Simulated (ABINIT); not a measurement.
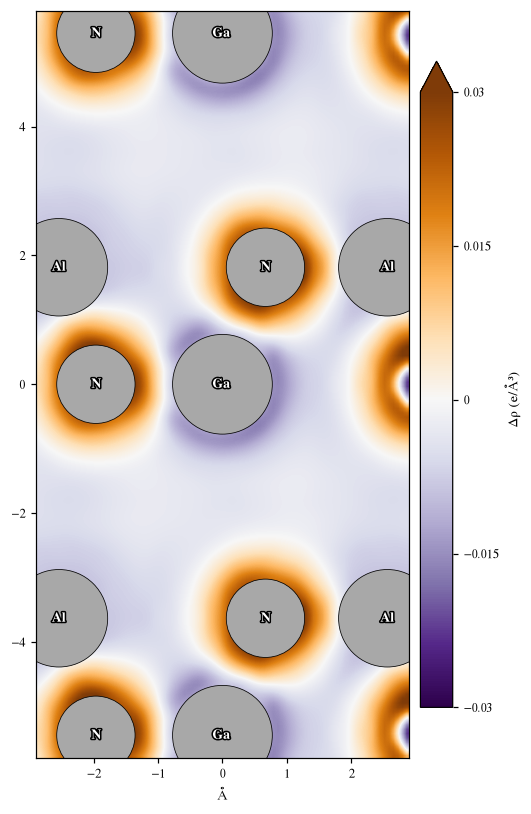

AlGaN2. Difference of the valence pseudo-densities of two functionals at the same geometry, on the (110) plane of the calculation cell: one of PBEsol and r2SCAN less the other.

Space group P3m1; a structure from a database of computed crystals, not necessarily the ambient phase.

Both computed with ABINIT (plane waves, PAW), on the same k-point mesh. Grey discs cover the atomic cores.

```yaml
crystal:
  lattice:
    - [3.14528, 0.00000, 0.00000]
    - [-1.57264, 2.72389, 0.00000]
    - [0.00000, 0.00000, 5.09689]
  atoms:
    - { symbol: Ga, position: [0.66667, 0.33333, 0.49717] }
    - { symbol: Al, position: [0.00000, 0.00000, 0.99926] }
    - { symbol: N, position: [0.00000, 0.00000, 0.62816] }
    - { symbol: N, position: [0.66667, 0.33333, 0.11180] }
```

Which was subtracted from which, and what does the map show?

Answer. It is r2SCAN less PBEsol. Against PBEsol, r2SCAN gives less density around Ga (−0.010 e/Å³ on average at 1.0 Å from the nucleus), more density around N (+0.017 e/Å³ on average at 0.8 Å from the nucleus), less density in the space between the atoms (−0.003 e/Å³ on average) and a change of +0.012 e/Å³ at the midpoint of Al–N.

Wall times with 4 atoms in the input: PBEsol band structure, 1.8 min; r2SCAN band structure, 6.1 min. They ran on one thread of Arm Neoverse V2. Launch command: `abinit run.abi > log 2>&1`. The times give a sense of scale, and aren't a controlled comparison. The hosts were shared with other jobs, which can slow a run.
